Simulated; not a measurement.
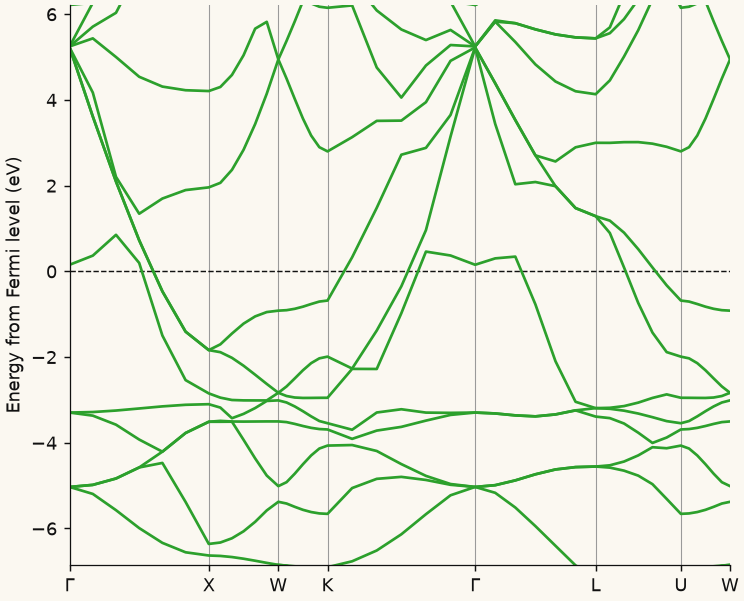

Band structure. Energies are counted from the Fermi level. The path runs straight from each named point to the next. The path has few k points, so lines between them are rough.

> What lattice type does the k path imply?

A face-centred cubic lattice: the path Γ–X–W–K–Γ–L–U–W runs through the special points of its Brillouin zone.

System: fluorite-type PtGa2, space group Fm-3m (No. 225), 3 atoms in the primitive cell.

```cif
data_structure
_symmetry_space_group_name_H-M 'P 1'
_symmetry_Int_Tables_number 1
_cell_length_a 4.1797
_cell_length_b 4.1797
_cell_length_c 4.1797
_cell_angle_alpha 60.000
_cell_angle_beta 60.000
_cell_angle_gamma 60.000
_cell_volume 51.63
loop_
_atom_site_label
_atom_site_type_symbol
_atom_site_fract_x
_atom_site_fract_y
_atom_site_fract_z
_atom_site_occupancy
Pt1 Pt 0.00000 0.00000 0.00000 1
Ga1 Ga 0.75000 0.75000 0.75000 1
Ga2 Ga 0.25000 0.25000 0.25000 1
```

Method: PBEsol, all-electron LAPW, no spin polarisation, no spin-orbit coupling, 8×8×8 k mesh, Fermi-Dirac smearing of 0.05 eV.

> Is there a gap at the Fermi level?

A metal: bands cross the Fermi level along this path.

> Which levels at L lie nearest to the Fermi level?

At L the nearest levels lie 3.19 eV below and 1.29 eV above the Fermi level.

Spin-orbit coupling is left out, which matters for Pt. Bands are joined in order of energy, so crossings between the computed points show as kinks or gaps.

The PBEsol band structure behind this (3 atoms in its input) took 15 s (wall time) on 2 threads of Arm Neoverse V2, with a peak memory of 0.41 GiB. Command: `dft run input.yaml --threads 2 --pin off --max-ram 8192MiB --backend cpu --events-out ev --progress --plain --runs-dir out`. The host was shared with other jobs. The program was a development build.
